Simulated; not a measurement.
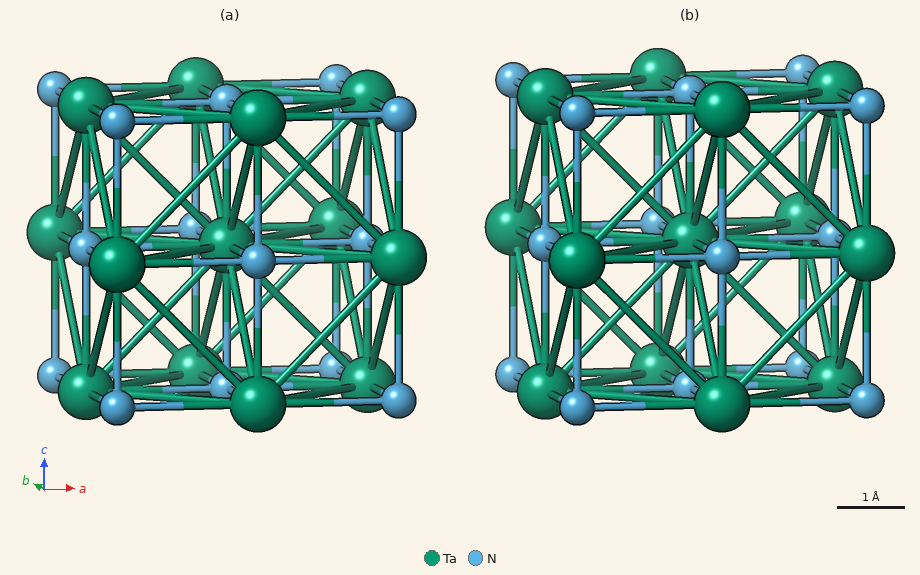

Left: a symmetric starting cell of TaN. Right: the same structure after one change, at the same scale. Style: ball-and-stick. Shown: the conventional cell (4 times the calculation's cell), slightly off an axis. Lengths and directions refer to the drawn axes.

All numbers below come from DFT PBEsol, scalar-relativistic, plane waves, PAW. Set-up: plane-wave cutoff 420 eV; k-point mesh 16 × 16 × 16; occupations gaussian; smearing width 0.1 eV; no spin polarisation.

Q: What distinguishes the right structure from the left one?

A: All lengths are scaled by +2.9 % (volume +8.9 %), the atoms keeping their fractional coordinates. No relaxation follows. The starting cell wasn't computed here and needn't be at equilibrium, so the pressure needn't be due to the change alone.

Q: What does the change do?

A: The pressure is −22.2 GPa (not all of it need come from the change, since the unchanged cell can be under pressure at this level too). All forces vanish by symmetry. Among the bonded contacts that change: Ta–Ta 3.082 → 3.171 Å, N–Ta 2.179 → 2.242 Å. The space group stays Fm-3m (No. 225).

Time and hardware: the PBEsol single point behind this (2 atoms in its input) took 1.6 s of wall time on one thread (processor not recorded). The program was a development build.
